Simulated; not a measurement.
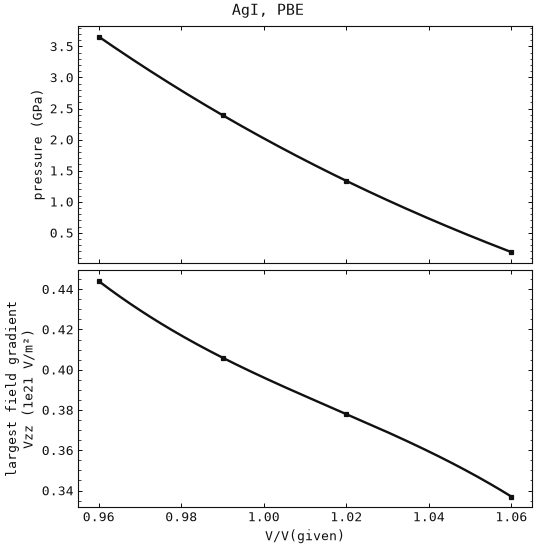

The figure shows the pressure and largest field gradient Vzz against V/V(given) for AgI, space group P6_3mc (No. 186).

Cell as given: a = 4.580 Å, b = 4.580 Å, c = 7.510 Å, α = 90.00°, β = 90.00°, γ = 120.00°; 4 atoms.

Calculation: periodic Kohn-Sham DFT of a crystal at fixed atoms, scaled to the stated factor times the given cell; pressure positive in compression. Level: PBE.

```
       setting            value
        method  frozen-core PAW
    relativity           scalar
        k mesh            8×8×4
   occupations      Fermi–Dirac
smearing width          0.01 eV
   wave cutoff           420 eV
       PAW set           soft_2
```

V(given) is 34.11 Å³/atom.

Question: Read off the course of the pressure.

Answer: It falls from 3.656 GPa at V/V(given) 0.96 to 0.190 GPa at 1.06.

Question: What does the largest field gradient Vzz do across the range?

Answer: It falls from 0.444 1e21 V/m² at V/V(given) 0.96 to 0.337 1e21 V/m² at 1.06.

Caveats: field gradient without spin-orbit coupling on heavy atoms; no spin-orbit coupling on heavy atoms; the volumes run don't bracket the minimum of the energy, so any equilibrium value is extrapolated; the atomic fractions, and in a volume scan the shape, are frozen while scaling, which makes layered, chain and framework solids too stiff.

The computed values:

```csv
V/V(given),pressure (GPa),largest field gradient Vzz (1e21 V/m²)
0.96,3.656,0.444
0.99,2.393,0.406
1.02,1.336,0.378
1.06,0.190,0.337
```

Timing: 4 timed runs behind this (inputs of 4 atoms) needed 7.2 to 10 s of wall time each, on one thread of Intel Xeon 6975P-C (Granite Rapids). Launch command: `dft run input.yaml --threads 1 --pin off --max-ram 4096MiB --backend cpu --events-out ev --progress --plain --runs-dir out`. The hosts were shared, and the program was a development build.
